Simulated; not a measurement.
## A series of single points on Ta$_{2}$N

System: Ta$_{2}$N (3 atoms in the cell).
Method: Kohn-Sham DFT of a periodic cell, PBE, built-in PAW, no spin polarisation.

The 6 runs differ only in the geometry, by an even scaling of the cell at fixed fractional positions. The structure derives from a Materials Project entry.

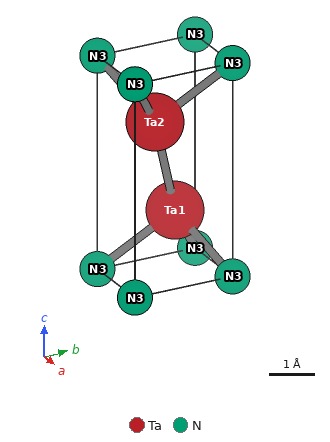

Figure 1. The structure of run 4 (ball-and-stick view of the cell of the calculation, seen slightly off an axis; atoms are numbered from 1 in the order of the input).

**Input of run 4**
```yaml
crystal:
  lattice:
    - [3.1334770837, 0.0, 0.0]
    - [-1.5667385418, 2.7136707566, 0.0]
    - [0.0, 0.0, 4.9020925425]
  atoms:
    - { symbol: Ta, position: [0.3333333333, 0.6666666667, 0.254711] }
    - { symbol: Ta, position: [0.6666666667, 0.3333333333, 0.745289] }
    - { symbol: "N", position: [0.0, 0.0, 0.0] }
hamiltonian:
  xc: pbe
  pseudopotentials: { kind: paw }
kpoints:
  mp_grid: { grid: [10, 10, 6] }
scf:
  occupations: { method: fermi_dirac, width: 0.05 }
output:
  forces: true
  stress: true
  eigenvalues: true
```

Command:
```bash
dft run input.yaml --threads 2 --pin off --max-ram 5120MiB --backend cpu --events-out ev --progress --plain --runs-dir out
```

Run 2 differs from it as follows:
```diff
-    - [3.1334770837, 0.0, 0.0]
-    - [-1.5667385418, 2.7136707566, 0.0]
-    - [0.0, 0.0, 4.9020925425]
+    - [3.0919691885, 0.0, 0.0]
+    - [-1.5459845943, 2.6777238649, 0.0]
+    - [0.0, 0.0, 4.8371565186]
```

**Results, with one run withheld**

| run | volume per atom (Å³) | free energy per atom, from the lowest run given (meV) | pressure (GPa) |
| --- | --- | --- | --- |
| 1 | 12.805 | 40.68 | 18.26 |
| 2 | 13.350 | ? | ? |
| 3 | 13.622 | 0.00 | −1.27 |
| 4 | 13.895 | 6.68 | −6.50 |
| 5 | 14.167 | 21.80 | −11.20 |
| 6 | 14.439 | 44.50 | −15.42 |

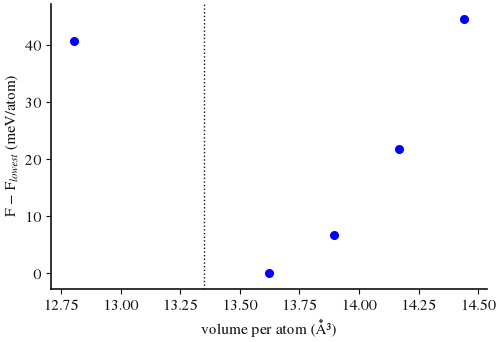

Figure 2. Free energy per atom of the runs given; the dotted line marks run 2.

What should run 2 give?

A cubic polynomial in V^(−2/3) (the Birch–Murnaghan form), fitted to the 5 runs given, misses them by under 0.01 meV per atom. With x = V^(−2/3) − 0.17410 Å⁻², it reads F = 2.4063 − 3026 x + 8.6352e+05 x² + 6.1156e+05 x³ (meV per atom). At run 2 it gives 2.72 meV per atom, and the run itself gives 2.71. The slope of the fit gives a pressure −dF/dV of 4.56 GPa there, and the run prints 4.56 GPa. The fit has its minimum at 13.561 Å³ per atom, where V d²F/dV² gives 281 GPa. Cell shape and fractional positions are held, so this is the stiffness under even scaling; the relaxed bulk modulus wasn't computed.

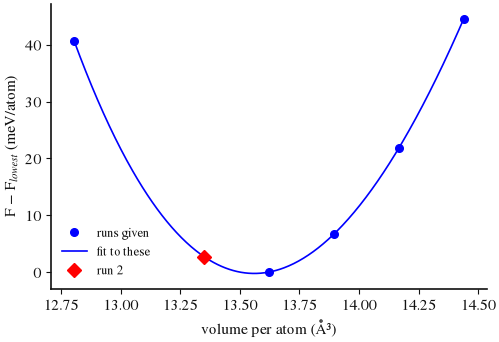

Figure 3. The fit and the withheld run.

**Output, shortened to warnings, some set-up lines, iterations and results (run 2)**
```
Basis set: ecut = 420 eV, 761 PW (Γ), exchange–correlation on 48×48×72 points (8 copies of the dense FFT grid, shifted against one another)
Symmetry: 12 space group operations
k-points: 72 of 600
Initial density: superposition of atomic densities (neutral atoms: chi_scale 0, normalization atom), corrected by the library's trained network
[...]
SCF iter   1: F=—  HF=-20250.908418 eV  |F-HF|=—  |Δ(HF+E_count)|=         —  Δρ=5.33e-3  dr2=1.32e-2  ethr=1.77e-3  ⟨swp⟩=5.8  Hψ=6530  notcnv=0
SCF iter   2: F=—  HF=-20250.906694 eV  |F-HF|=—  |Δ(HF+E_count)|=   1.72e-3  Δρ=3.33e-3  dr2=5.33e-3  ethr=4.25e-5  ⟨swp⟩=1.0  Hψ=2018  notcnv=0
SCF iter   3: F=—  HF=-20250.905828 eV  |F-HF|=—  |Δ(HF+E_count)|=   8.66e-4  Δρ=8.31e-4  dr2=4.92e-4  ethr=1.72e-5  ⟨swp⟩=2.0  Hψ=1700  notcnv=0
SCF iter   4: F=—  HF=-20250.905727 eV  |F-HF|=—  |Δ(HF+E_count)|=   1.01e-4  Δρ=2.73e-4  dr2=2.14e-5  ethr=1.59e-6  ⟨swp⟩=2.0  Hψ=1948  notcnv=0
SCF iter   5: F=—  HF=-20250.905734 eV  |F-HF|=—  |Δ(HF+E_count)|=   6.74e-6  Δρ=5.07e-5  dr2=1.15e-6  ethr=6.91e-8  ⟨swp⟩=2.0  Hψ=1950  notcnv=0
SCF iter   6: F=-20250.905734 eV  HF=-20250.905734 eV  |F-HF|=1.33e-8  |Δ(HF+E_count)|=   1.18e-7  Δρ=1.41e-5  dr2=6.34e-8  ethr=3.23e-10  ⟨swp⟩=3.4  Hψ=5875  notcnv=0
SCF 1 converged in 6 iterations: F = -20250.905734 eV  dr2 = 6.34e-8
SCF converged after 6 iterations
Free energy (F): -20250.905734 eV
Harris-Foulkes:  -20250.905734 eV  (|F-HF|=1.33e-8)
Internal energy: -20250.892364 eV  (E = F + TS)
E sigma→0 (E₀):  -20250.899049 eV
Entropy (-TS):   -0.013370 eV (-4.457 meV/atom)
Fermi energy:    20.028398 eV
--- Per-component energies (eV) ---
  E_band       = -167.276140
  E_kinetic    = 866.267138
  E_local      = -1224.749247  (includes V_loc(G=0)·N_el)
  E_nonlocal   = 73.933803
  E_hartree    = 424.922129
  E_xc         = -498.731684
  E_vxc        = -486.835834  (∫ρ·V_xc dr)
  E_paw        = -16920.895941  (= ΣΔE_a)
  E_vpaw       = -245.736246  (= ΣTr[D̂ρ^β])
  E_aug_tail   = 0.000408  (compensation charges beyond the density's cutoff)
  E_ewald      = -2971.638970
  E_smearing   = -0.013370  (= −TS)
  E_closure    = -0.000000  (closes the sum)
  Σ components = -20250.905734   (vs F -20250.905734, Δ=0.00e0)
--- Forces (eV/Å), atoms counted from 1 ---
  atom   1  Ta    -0.00000000    -0.00000000     0.09706109
  atom   2  Ta     0.00000000     0.00000000    -0.09706109
  atom   3  N      0.00000000     0.00000000    -0.00000000
  max |Σ_I F_I| component: 1.85e-17 eV/Å
--- Stress (GPa, compression-positive) ---
        4.072768       0.000000       0.000000
        0.000000       4.072768       0.000000
        0.000000       0.000000       5.527224
  P = ⅓ Tr σ = 4.5576 GPa (45.576 kbar)
```

Notes: Spin–orbit coupling is left out, which matters for Ta. The cell holds an odd number of electrons but the run has no spin polarisation.
